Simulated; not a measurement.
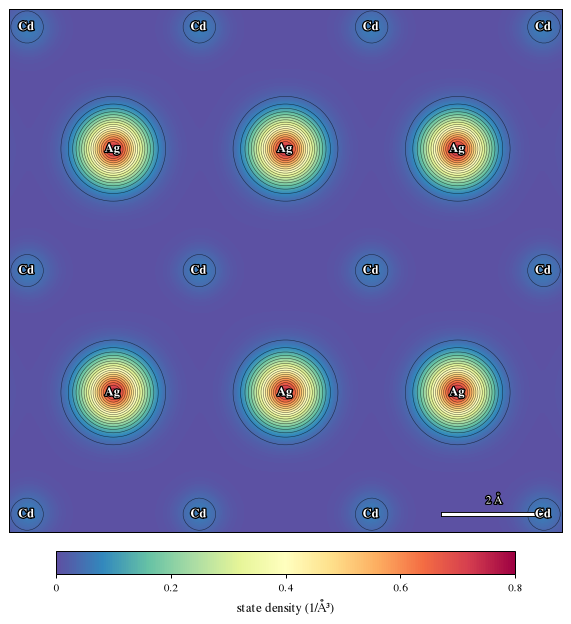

The picture shows: CdAg. Density of the Kohn–Sham states from −6.4 to −3.2 eV about the Fermi level (the middle third of the occupied valence band), scaled to one electron a cell: a map on the (101̄) plane of the conventional cell.

Space group Pm-3m; the calculation finds a residual pressure of about 4 GPa at this fixed cell.

All numbers below come from an electronic-structure code, DFT PBE, scalar-relativistic, plane waves, PAW.

In a PAW calculation such maps are meaningful between the atoms, not at the nuclei.

Input

```
crystal:
  lattice:
    - [3.33, 0.0, 0.0]
    - [0.0, 3.33, 0.0]
    - [0.0, 0.0, 3.33]
  atoms:
    - { symbol: Cd, position: [0.5, 0.5, 0.5] }
    - { symbol: Ag, position: [0.0, 0.0, 0.0] }
basis:
  ecutwfc: 420
  fft_grid_basis: typed
kpoints:
  mp_grid: { grid: [10, 10, 10] }
hamiltonian:
  xc: pbe
  pseudopotentials: { kind: paw }
scf:
  occupations: { method: gaussian, width: 0.05 }
  n_extra_bands: 6
output:
  forces: true
  stress: false
  eigenvalues: true
  bader: false
  write_density: false
  volumetric_format: npy
  band_densities:
    - { e_range: [-0.25, 0.25] }
    - { e_range: [-1.2, 0.0] }
    - { e_range: [0.0, 1.2] }
    - { e_range: [-9.57, -6.36] }
    - { e_range: [-6.36, -3.18] }
  dos:
    e_range: [-30, 8]
    de: 0.02
    method: { smearing: { sigma: 0.03, scheme: gaussian } }
    projected: { site_lists: { Ag: [Ag], Cd: [Cd] } }
checkpoint:
  read: start.run
  write: ck
  compress: false
  write_wavefunctions: false
  write_every: 100000
```

Launched as:

```sh
dft run input.yaml --threads 1 --pin off --max-ram 2560MiB --backend cpu --events-out ev --progress --plain --runs-dir out
```

The picture shows the conventional cell (a = 3.33 Å, b = 3.33 Å, c = 3.33 Å, α = 90.00°, β = 90.00°, γ = 90.00°).

Question: Which atoms and orbitals make up these states?

Answer: Projected on a minimal set of atomic orbitals (Löwdin), they are Ag 4d (90 %).
In space (atomic cells sized by Bader volumes) the density divides as Ag about 90 % and Cd about 10 %.
It nearly vanishes midway along the shortest Cd–Cd contact.
Little of the density lies between the atoms' surroundings.

Run time: 4.5 s on 1 thread of Arm Neoverse N1 (shared host), peak memory 0.32 GiB.
